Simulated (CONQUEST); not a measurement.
## Energy of Ca along an even scaling of the cell

System: Ca (2 atoms in the cell).
Method: Kohn-Sham DFT of a periodic cell, PBEsol, PseudoDojo NC PBEsol, no spin polarisation (CONQUEST 1.3).

The 7 runs differ only in the geometry, by an even scaling of the cell at fixed fractional positions. The structure derives from an entry of the Crystallography Open Database.

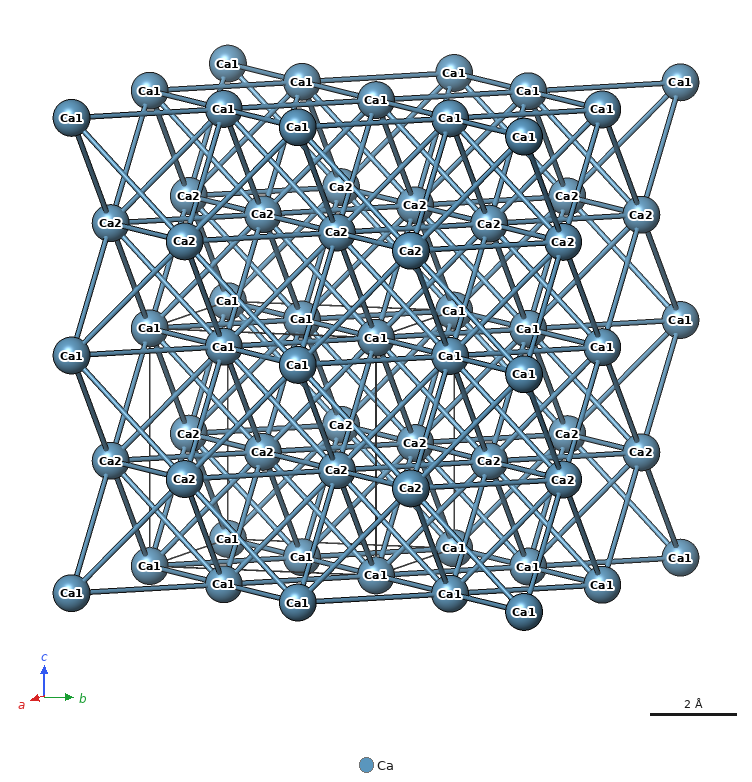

Figure 1. The structure of run 4 (ball-and-stick view of the cell 2 times as large as that of the calculation, set on its symmetry axes, repeated 2 × 2 × 2, seen slightly off an axis; atoms are numbered from 1 in the order of the input).

## Input of run 4
```
IO.Title Ca
IO.Coordinates coords.dat
IO.FractionalAtomicCoords T
IO.Iprint 2
IO.Iprint_init 1
General.NumberOfSpecies 1
General.PseudopotentialType hamann
AtomMove.TypeOfRun static
AtomMove.FullStress T
Grid.PointsAlongX 40
Grid.PointsAlongY 40
Grid.PointsAlongZ 60
DM.SolutionMethod diagon
Diag.MPMesh T
Diag.GammaCentred T
Diag.MPMeshX 7
Diag.MPMeshY 7
Diag.MPMeshZ 5
Diag.kT 0.00183747
minE.SCTolerance 1e-6
SC.MaxIters 100
IO.AtomChargeOutput T
%block ChemicalSpeciesLabel
1 40.080 Ca
%endblock
```

Command:
```bash
OMP_NUM_THREADS=1 Conquest
```

Lattice vectors (Å) and fractional positions of run 4:
```
   3.951596    0.000000    0.000000
   0.000000    3.951596    0.000000
   0.000000    0.000000    5.588400
Ca  0.000000  0.000000  0.000000
Ca  0.500000  0.500000  0.500000
```

Run 5 has the same physical settings and fractional positions; its lattice vectors (Å) are:
```
   3.977766    0.000000    0.000000
   0.000000    3.977766    0.000000
   0.000000    0.000000    5.625410
```

## Results, with one run withheld

| run | volume per atom (Å³) | free energy per atom, from the lowest run given (meV) | pressure (GPa) |
| --- | --- | --- | --- |
| 1 | 41.014 | 0.08 | 0.23 |
| 2 | 41.886 | 0.00 | −0.18 |
| 3 | 42.759 | 1.94 | −0.54 |
| 4 | 43.632 | 5.78 | −0.85 |
| 5 | 44.504 | ? | ? |
| 6 | 45.377 | 18.45 | −1.44 |
| 7 | 46.250 | 27.08 | −1.70 |

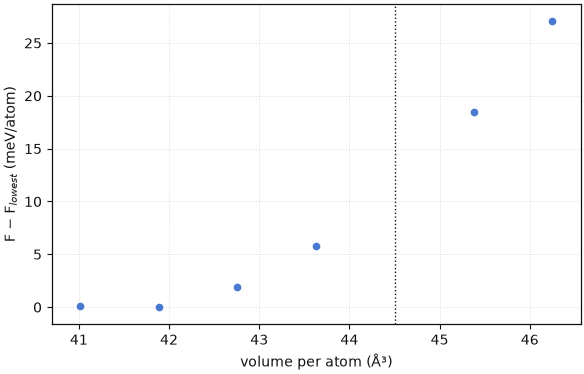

Figure 2. Free energy per atom of the runs given; the dotted line marks run 5.

Fit the runs given and predict run 5.

A cubic polynomial in V^(−2/3) (the Birch–Murnaghan form), fitted to the 6 runs given, misses them by at most 0.01 meV per atom. With x = V^(−2/3) − 0.08095 Å⁻², it reads F = 4.6692 − 3946 x + 8.095e+05 x² − 5.6562e+06 x³ (meV per atom). At run 5 it gives 11.31 meV per atom, and the run itself gives 11.33. The slope of the fit gives a pressure −dF/dV of −1.17 GPa there, and the run prints −1.17 GPa. The fit has its minimum at 41.480 Å³ per atom, where V d²F/dV² gives 18.3 GPa: the bulk modulus at this level, since symmetry fixes the shape and the positions.

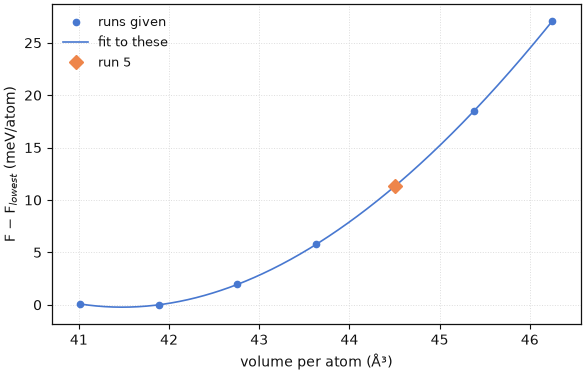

Figure 3. The fit and the withheld run.

## Some lines of the output (run 5)
```
[...]
      Using Fermi-Dirac smearing
          Free Energy (E-TS)               :       -77.271566706649821 Ha
          DFT Total Energy                 :       -77.271099328156851 Ha
          Free Energy (E-TS)               :       -77.271658301879540 Ha
          DFT Total Energy                 :       -77.271152962267578 Ha
          Free Energy (E-TS)               :       -77.271717308631551 Ha
          DFT Total Energy                 :       -77.271152156352485 Ha
          Free Energy (E-TS)               :       -77.271716204799958 Ha
          DFT Total Energy                 :       -77.271154655224038 Ha
          Free Energy (E-TS)               :       -77.271716128642424 Ha
          DFT Total Energy                 :       -77.271154468373311 Ha
      | Free Energy as E-TS      =       -77.271716128642424 Ha
      |* DFT total energy        =       -77.271154468373311 Ha
    force: Average pressure:     -1.17302962 GPa
```

Notes: With a small basis of atomic orbitals these values can differ much from converged plane-wave results.

Run times: 7 timed runs behind this (PBEsol equation of state) took 23 to 25 s of wall time each (median 24 s), on one thread of Intel Xeon 6975P-C (Granite Rapids). The hosts were shared with other jobs, which can slow a run.
